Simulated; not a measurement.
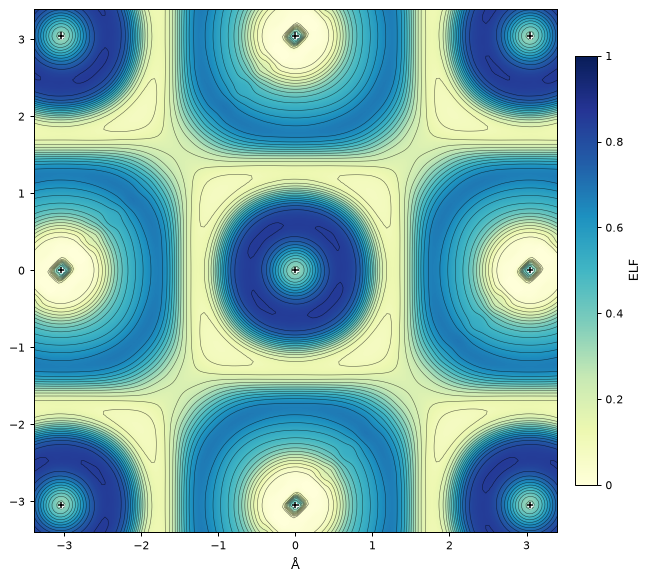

The ELF on a plane through atoms (crosses mark nuclei in the plane).

Level of theory: DFT, PBE, PAW with the program's default frozen-core files, scalar-relativistic.

Candidates:
A. Ta, a = 3.25 Å, b = 3.25 Å, c = 3.40 Å, α = 90.00°, β = 90.00°, γ = 90.00°. Space group I4/mmm; computed pressure about 3 GPa in this cell; computed without spin polarisation.
B. Be, a = 2.30 Å, b = 2.30 Å, c = 3.60 Å, α = 90.00°, β = 90.00°, γ = 120.00°. Space group P6₃/mmc; computed pressure about −5 GPa in this cell; the program warned that the cutoff is below the recommended one.
C. YTe, a = 6.09 Å, b = 6.09 Å, c = 6.09 Å, α = 90.00°, β = 90.00°, γ = 90.00°. Space group Fm-3m; computed pressure about 2 GPa in this cell; computed without spin polarisation.

**Which candidate gave the map?**

Candidate C: YTe on the (100) plane of the conventional cell, which holds Y and Te. Y–Te (3.05 Å): the ELF peaks at about 0.65 in the valence shell of Te, 1.3 Å from its nucleus, and is about 0.35 at the midpoint.

Timing: 3 timed runs behind this took 1.8 to 18 s of wall time each, on one thread of AMD EPYC 7R43 (Zen 3) or Arm Neoverse V1. Launch command: `dft run input.yaml --threads 1 --pin off --max-ram 2048MiB --backend cpu --events-out ev --progress --plain --runs-dir out`. The hosts were shared, and the program was a development build.
